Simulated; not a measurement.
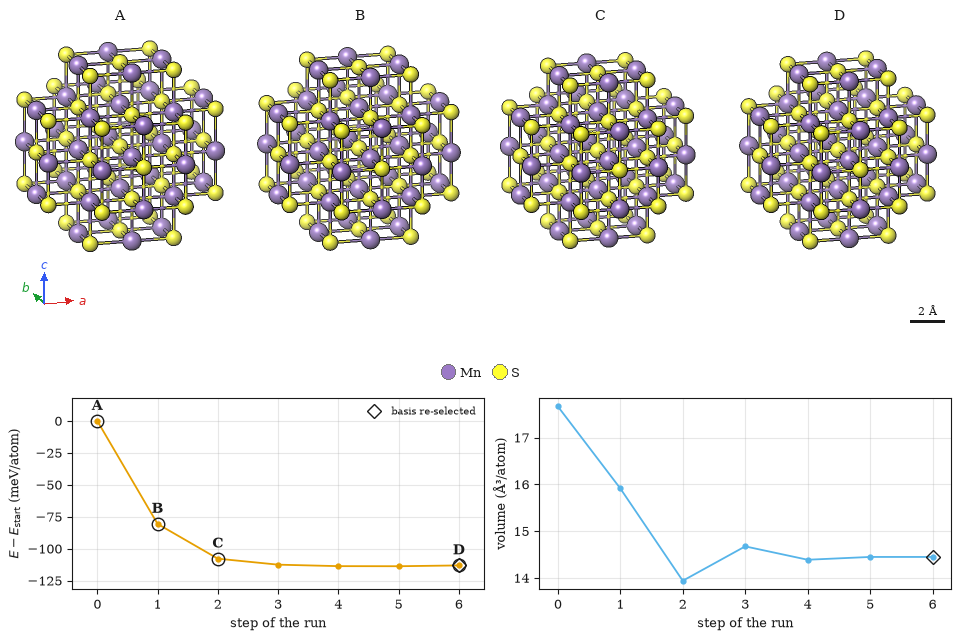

Frames of a relaxation of solid MnS (set up in Fm-3m), marked on the history of the run. Style: ball-and-stick. Shown: the conventional cell (4 times the calculation's cell), slightly off an axis. Lengths and directions refer to the drawn axes.

The run lets cell and atoms move.

The calculation used Kohn-Sham DFT of a periodic cell, PBEsol with D4, built-in PAW.

Input
```yaml
crystal:
  lattice:
    - [0.0, 2.6045, 2.6045]
    - [2.6045, 0.0, 2.6045]
    - [2.6045, 2.6045, 0.0]
  atoms:
    - { symbol: Mn, position: [0.0, 0.0, 0.0], spin: 4.0 }
    - { symbol: S, position: [0.5, 0.5, 0.5] }
hamiltonian:
  xc: pbesol
  pseudopotentials: { kind: paw }
  dispersion: d4
magnetization:
  spin_polarized: true
kpoints:
  mp_grid: { grid: [9, 9, 9] }
scf:
  occupations: { method: fermi_dirac, width: 0.05 }
output:
  forces: true
  stress: true
  write_density: true
  write_potential: true
  elf: true
  volumetric_format: npy
relax:
  f_tol: 0.01
  max_steps: 40
  cell: { stress_tol: 0.05 }
```

Launched with:
```bash
dft run input.yaml --threads 2 --pin off --max-ram 5120MiB --backend cpu --events-out ev --progress --plain --runs-dir out
```

What happens along the run?

Answer. The energy falls by 113 meV per atom in 5 accepted moves (6 points after the start). All forces vanish by symmetry, so only the cell relaxes. Pressure: −9.21 GPa at the start and −0.01 GPa at the end. At 1 point the geometry stayed and the basis and grid were re-selected for the new cell (energy shift of 0.6 meV per atom at most each time). No atom moves by more than 0.005 Å relative to the cell. Cell: a = b = c 5.209 → 4.871 Å (−6.5 %). Volume −18.2 %. Some distances before and after: Mn–S 2.604 → 2.436 Å. The space group stays Fm-3m (No. 225). The run took 4.8 s on 2 threads of AMD EPYC 9B45 (Zen 5) (shared host), peak memory 0.41 GiB. Energy changes below include the shifts from bases selected anew. From step 0 to 1: volume −9.9 %, energy −80.5 meV per atom. From step 1 to 2: volume −12.4 %, energy −27.2 meV per atom. From step 2 to 6: volume +3.7 %, energy −5.3 meV per atom.
